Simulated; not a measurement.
```xyz
48
Lattice="4.7217 0.0000 0.0000 0.0000 9.4449 0.0000 0.0000 0.0000 14.7592" Properties=species:S:1:pos:R:3 pbc="T T T"
Si    3.5413    2.3612    6.4495
Si    1.1804    7.0837    6.4495
Si    1.1804    2.3612   13.8291
Si    3.5413    7.0837   13.8291
Si    2.3608    0.0000    2.7597
Si    0.0000    4.7225    2.7597
Si    0.0000    0.0000   10.1393
Si    2.3608    4.7225   10.1393
Si    0.0000    0.0000    4.6199
Si    2.3608    4.7225    4.6199
Si    2.3608    0.0000   11.9995
Si    0.0000    4.7225   11.9995
Si    3.5413    2.3612    0.9301
Si    1.1804    7.0837    0.9301
Si    1.1804    2.3612    8.3097
Si    3.5413    7.0837    8.3097
O     1.1804    0.6151    3.6898
O     3.5413    5.3375    3.6898
O     3.5413    0.6151   11.0694
O     1.1804    5.3375   11.0694
O     1.1804    4.1074    3.6898
O     3.5413    8.8299    3.6898
O     3.5413    4.1074   11.0694
O     1.1804    8.8299   11.0694
O     2.3608    2.9763    0.0000
O     0.0000    7.6987    0.0000
O     0.0000    2.9763    7.3796
O     2.3608    7.6987    7.3796
O     0.0000    1.7462    0.0000
O     2.3608    6.4686    0.0000
O     2.3608    1.7462    7.3796
O     0.0000    6.4686    7.3796
O     2.9511    3.5418    5.5347
O     0.5902    8.2643    5.5347
O     0.5902    3.5418   12.9143
O     2.9511    8.2643   12.9143
O     2.9511    1.1806    1.8449
O     0.5902    5.9031    1.8449
O     0.5902    1.1806    9.2245
O     2.9511    5.9031    9.2245
O     4.1315    3.5418    1.8449
O     1.7706    8.2643    1.8449
O     1.7706    3.5418    9.2245
O     4.1315    8.2643    9.2245
O     4.1315    1.1806    5.5347
O     1.7706    5.9031    5.5347
O     1.7706    1.1806   12.9143
O     4.1315    5.9031   12.9143
```

Space group Fddd; a cell that goes back to a database of computed crystals (as listed there, or changed since), not necessarily the ambient phase.

All numbers below come from an electronic-structure code, Kohn-Sham DFT of a periodic cell, PBEsol with D4, built-in PAW.

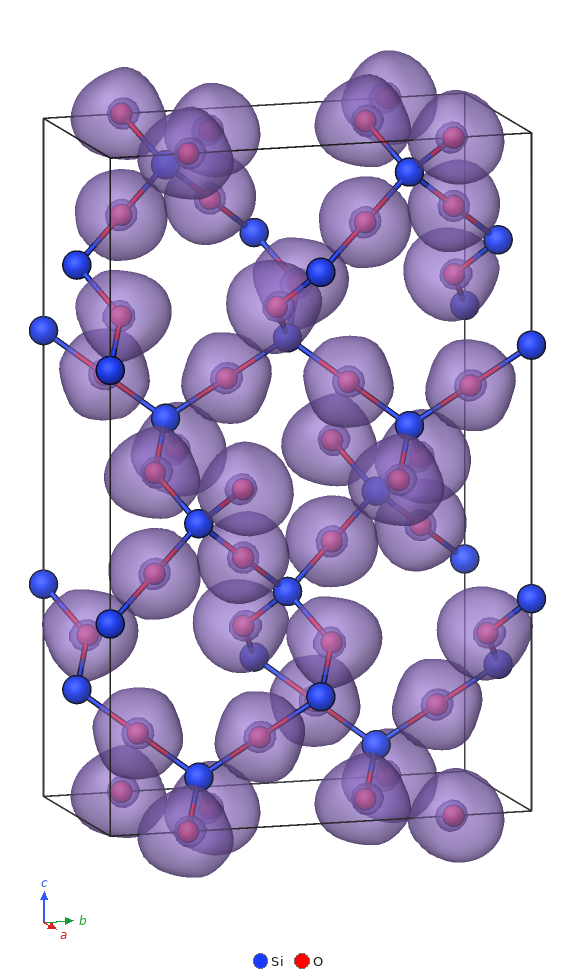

SiO₂. Isosurface of the electron localisation function at 0.65 (purple), seen slightly off an axis. Core shells and regions of very low density are left out. Sticks mark near contacts.

> Where are the electrons localised?

The ELF exceeds this value in 32 regions on O in which the atom's valence shell and bonds are merged, counted in one cell of 48 atoms. Any copies at cell faces, edges or corners count once. Profiles from the grid: Si–O (1.61 Å): the ELF peaks at about 0.85 between the atoms (a polar covalent bond).

Time and hardware: the PBEsol+D4 cell relaxation behind this (12 atoms in its input) took 34 s on 4 threads of Intel Xeon Platinum 8488C (Sapphire Rapids), with a peak memory of 0.83 GiB. The command was `dft run input.yaml --threads 4 --pin off --max-ram 11264MiB --backend cpu --events-out ev --progress --plain --runs-dir out`. The host was shared, and the program was a development build.
